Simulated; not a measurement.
# ZrO2: a changed input and its effect

System: ZrO2 (Cm, 3 atoms in the cell).
Method of the first run: DFT PBEsol, scalar-relativistic, plane waves, PAW, PAW set soft_1, no spin polarisation.

The structure derives from an entry of the Crystallography Open Database. Text and figures count atoms from 1; the logs count them from 0 in places.

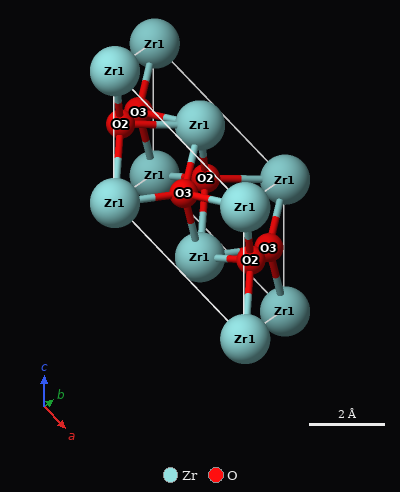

Figure 1. The input geometry (ball-and-stick view of the cell 2 times as large as that of the calculation, set on its symmetry axes, seen slightly off an axis; atoms are numbered from 1 in the order of the input).

### The input, the first run
```yaml
crystal:
  lattice:
    - [0.0, 2.5321097287, 2.5321097287]
    - [2.5321097287, 0.0, 2.5321097287]
    - [2.5321097287, 2.5321097287, 0.0]
  atoms:
    - { symbol: Zr, position: [-0.0104311199, 0.0104311199, 0.0104311199] }
    - { symbol: O, position: [0.2548576094, 0.1953815139, 0.2451423906] }
    - { symbol: O, position: [0.8046184861, 0.7451423906, 0.6953815139] }
basis:
  ecutwfc: 520.0
kpoints:
  mp_grid: { grid: [8, 8, 8] }
hamiltonian:
  xc: pbesol
  pseudopotentials: { kind: paw, paw: { folder: soft_1 } }
scf:
  occupations: { method: gaussian, width: 0.05 }
output:
  forces: true
  stress: true
  eigenvalues: true
```

Command:
```bash
dft run input.yaml --threads 1 --pin off --max-ram 2048MiB --backend cpu --events-out ev --progress --plain --runs-dir out
```

Hardware: 1 thread of Arm Neoverse N1, 98 GiB of memory available, shared host.

### Output, shortened to warnings, some set-up lines, iterations and results (the first run)
```
Warning: [file] the record states the generating functional pbe (its physics header spells it `PBE`), which answers neither for hamiltonian.xc's functional nor for the pbesol family's — results may be inconsistent (PPs are generated against a specific XC)
Warning: [file] the record states the generating functional pbe (its physics header spells it `PBE`), which answers neither for hamiltonian.xc's functional nor for the pbesol family's — results may be inconsistent (PPs are generated against a specific XC)
Basis set: ecut = 520 eV, 893 PW (Γ), exchange–correlation on 54×54×54 points (8 copies of the dense FFT grid, shifted against one another)
Symmetry: 2 space group operations
k-points: 150 of 512 (time reversal used)
Initial density: superposition of atomic densities (chi_scale 0.1, normalization cell, long waves kept (reshape's long-wave potential 0.00 eV rms))
[...]
SCF iter   1: F=—  HF=-5255.339921 eV  |F-HF|=—  |Δ(HF+E_count)|=         —  Δρ=5.69e-2  dr2=9.58e-1  ethr=3.10e-3  ⟨swp⟩=6.3  Hψ=11967  notcnv=0
SCF iter   2: F=—  HF=-5255.196675 eV  |F-HF|=—  |Δ(HF+E_count)|=   1.43e-1  Δρ=2.48e-2  dr2=1.22e-1  ethr=3.10e-3  ⟨swp⟩=3.0  Hψ=5340  notcnv=0
SCF iter   3: F=—  HF=-5255.217765 eV  |F-HF|=—  |Δ(HF+E_count)|=   2.11e-2  Δρ=5.13e-3  dr2=7.90e-3  ethr=5.10e-4  ⟨swp⟩=2.0  Hψ=3001  notcnv=0
SCF iter   4: F=—  HF=-5255.219187 eV  |F-HF|=—  |Δ(HF+E_count)|=   1.42e-3  Δρ=6.06e-4  dr2=5.21e-5  ethr=3.29e-5  ⟨swp⟩=3.0  Hψ=3906  notcnv=0
SCF iter   5: F=—  HF=-5255.219230 eV  |F-HF|=—  |Δ(HF+E_count)|=   4.27e-5  Δρ=1.22e-4  dr2=1.42e-6  ethr=2.17e-7  ⟨swp⟩=2.7  Hψ=4345  notcnv=0
SCF iter   6: F=-5255.219231 eV  HF=-5255.219231 eV  |F-HF|=5.93e-8  |Δ(HF+E_count)|=   8.51e-7  Δρ=1.84e-5  dr2=8.90e-8  ethr=4.17e-10  ⟨swp⟩=7.0  Hψ=12245  notcnv=0
SCF 1 converged in 6 iterations: F = -5255.219231 eV  dr2 = 8.90e-8
SCF converged after 6 iterations
Free energy (F): -5255.219231 eV
Harris-Foulkes:  -5255.219231 eV  (|F-HF|=5.93e-8)
Internal energy: -5255.219231 eV  (E = F + TS)
E sigma→0 (E₀):  -5255.219231 eV
Fermi energy:    14.003195 eV
--- Per-component energies (eV) ---
  E_band       = -58.722681
  E_kinetic    = 657.502325
  E_local      = -1119.646500  (includes V_loc(G=0)·N_el)
  E_nonlocal   = 179.327769
  E_hartree    = 386.564885
  E_xc         = -297.730170
  E_vxc        = -367.380288  (∫ρ·V_xc dr)
  E_paw        = -3223.463995  (= ΣΔE_a)
  E_vpaw       = -181.657930  (= ΣTr[D̂ρ^β])
  E_aug_tail   = 0.000444  (compensation charges beyond the density's cutoff)
  E_ewald      = -1838.010286
  E_core_change = 0.236297  (= ΣΔE_core)
  E_smearing   = -0.000000  (= −TS)
  E_closure    = -0.000000  (closes the sum)
  Σ components = -5255.219231   (vs F -5255.219231, Δ=0.00e0)
--- Forces (eV/Å), atoms counted from 1 ---
  atom   1  Zr    -1.50998273    -1.16140240     0.00000000
  atom   2  O      0.75497306     0.58059999     2.63332308
  atom   3  O      0.75497306     0.58059999    -2.63332308
  max |Σ_I F_I| component: 2.02e-4 eV/Å
--- Stress (GPa, compression-positive) ---
        5.588360       9.839406       0.000000
        9.839413       7.001867       0.000000
        0.000000       0.000000      12.308661
  P = ⅓ Tr σ = 8.2996 GPa (82.996 kbar)
```

The second run used a changed input.

### The two runs side by side

| quantity | the first run | the second run |
| --- | --- | --- |
| outcome | converged | converged |
| free energy per atom (eV) | −1751.7397 | −1747.8963 |
| gap on the mesh (eV) | 3.08 | 3.20 |
| pressure (GPa) | 8.30 | 1.50 |
| largest force (eV/Å) | 2.800 | 3.138 |
| SCF iterations | 6 | 6 |
| irreducible k-points | 150 | 260 |
| plane waves at Γ | 893 | 181 |
| wall time (shared host) | 16 s | 8.3 s |

Which change of the input explains these differences?

The change (lines with − go, lines with + come):
```diff
+  symmetry: { detect: false }
-  ecutwfc: 520.0
+  ecutwfc: "200 eV"
```

The free energy of the second run is 3843.4 meV per atom higher, which measures how much it depends on this numerical setting. The gap on the mesh goes from 3.08 to 3.20 eV. The pressure goes from 8.30 to 1.50 GPa. The largest force goes from 2.800 to 3.138 eV/Å. More plane waves can only lower the energy of a fixed Hamiltonian, so the higher cutoff gives the lower value. The lower cutoff gives the lower pressure, as an incomplete plane-wave basis does (Pulay stress). The number of SCF iterations is the same. The irreducible k-points go from 150 to 260. The plane waves at Γ go from 893 to 181. On the same kind of shared host the second run took about 0.51 times as long.

### Output, shortened to warnings, some set-up lines, iterations and results (the second run)
```
Warning: basis.ecutwfc = 200 eV is below the records' recommended 420 eV, and the density's cutoff is lower with it unless basis.ecutrho_ratio is high enough to keep the records' density cutoff: compare with a run at a higher cutoff
Warning: [file] the record states the generating functional pbe (its physics header spells it `PBE`), which answers neither for hamiltonian.xc's functional nor for the pbesol family's — results may be inconsistent (PPs are generated against a specific XC)
Warning: [file] the record states the generating functional pbe (its physics header spells it `PBE`), which answers neither for hamiltonian.xc's functional nor for the pbesol family's — results may be inconsistent (PPs are generated against a specific XC)
Basis set: ecut = 200 eV, 181 PW (Γ), exchange–correlation on 36×36×36 points (8 copies of the dense FFT grid, shifted against one another)
Symmetry: 1 space group operations
k-points: 260 of 512 (time reversal used)
Initial density: superposition of atomic densities (chi_scale 0.1, normalization cell, long waves kept (reshape's long-wave potential 0.00 eV rms))
[...]
SCF iter   1: F=—  HF=-5244.451622 eV  |F-HF|=—  |Δ(HF+E_count)|=         —  Δρ=1.49e-1  dr2=2.39e0  ethr=3.10e-3  ⟨swp⟩=5.4  Hψ=18174  notcnv=0
SCF iter   2: F=—  HF=-5243.787262 eV  |F-HF|=—  |Δ(HF+E_count)|=   6.64e-1  Δρ=5.91e-2  dr2=3.48e-1  ethr=3.10e-3  ⟨swp⟩=2.0  Hψ=8785  notcnv=0
SCF iter   3: F=—  HF=-5243.689614 eV  |F-HF|=—  |Δ(HF+E_count)|=   9.76e-2  Δρ=7.24e-3  dr2=6.41e-3  ethr=1.45e-3  ⟨swp⟩=2.6  Hψ=6652  notcnv=0
SCF iter   4: F=—  HF=-5243.688924 eV  |F-HF|=—  |Δ(HF+E_count)|=   6.90e-4  Δρ=5.46e-4  dr2=6.33e-5  ethr=2.67e-5  ⟨swp⟩=1.4  Hψ=4407  notcnv=0
SCF iter   5: F=—  HF=-5243.688941 eV  |F-HF|=—  |Δ(HF+E_count)|=   1.70e-5  Δρ=1.05e-4  dr2=2.93e-6  ethr=2.64e-7  ⟨swp⟩=2.7  Hψ=7595  notcnv=0
SCF iter   6: F=-5243.688941 eV  HF=-5243.688941 eV  |F-HF|=2.00e-8  |Δ(HF+E_count)|=   5.48e-8  Δρ=1.90e-5  dr2=8.22e-8  ethr=4.17e-10  ⟨swp⟩=2.9  Hψ=17481  notcnv=0
SCF 1 converged in 6 iterations: F = -5243.688941 eV  dr2 = 8.22e-8
SCF converged after 6 iterations
Free energy (F): -5243.688941 eV
Harris-Foulkes:  -5243.688941 eV  (|F-HF|=2.00e-8)
Internal energy: -5243.688941 eV  (E = F + TS)
E sigma→0 (E₀):  -5243.688941 eV
Fermi energy:    14.083719 eV
--- Per-component energies (eV) ---
  E_band       = -62.025259
  E_kinetic    = 683.460095
  E_local      = -1095.763300  (includes V_loc(G=0)·N_el)
  E_nonlocal   = 150.480956
  E_hartree    = 372.248114
  E_xc         = -306.273548
  E_vxc        = -378.572187  (∫ρ·V_xc dr)
  E_paw        = -3210.081430  (= ΣΔE_a)
  E_vpaw       = -166.140157  (= ΣTr[D̂ρ^β])
  E_aug_tail   = 0.014162  (compensation charges beyond the density's cutoff)
  E_ewald      = -1838.010286
  E_core_change = 0.236297  (= ΣΔE_core)
  E_smearing   = -0.000000  (= −TS)
  E_closure    = 0.000000  (closes the sum)
  Σ components = -5243.688941   (vs F -5243.688941, Δ=0.00e0)
--- Forces (eV/Å), atoms counted from 1 ---
  atom   1  Zr    -2.28129997    -2.15427105    -0.00000225
  atom   2  O      1.14065796     1.07722688     2.37329829
  atom   3  O      1.14065777     1.07722695    -2.37329785
  max |Σ_I F_I| component: 1.83e-4 eV/Å
--- Stress (GPa, compression-positive) ---
       -1.611972      11.477138       0.000002
       11.477132       0.862765       0.000001
        0.000002       0.000001       5.245092
  P = ⅓ Tr σ = 1.4986 GPa (14.986 kbar)
```

For the first run: Warnings: the PAW datasets were made with another functional. For the second run: These settings are looser than, or depart from, a standard set-up, so the numbers are not reference values for this system. Warnings: the cutoff is below the recommended one; the PAW datasets were made with another functional.
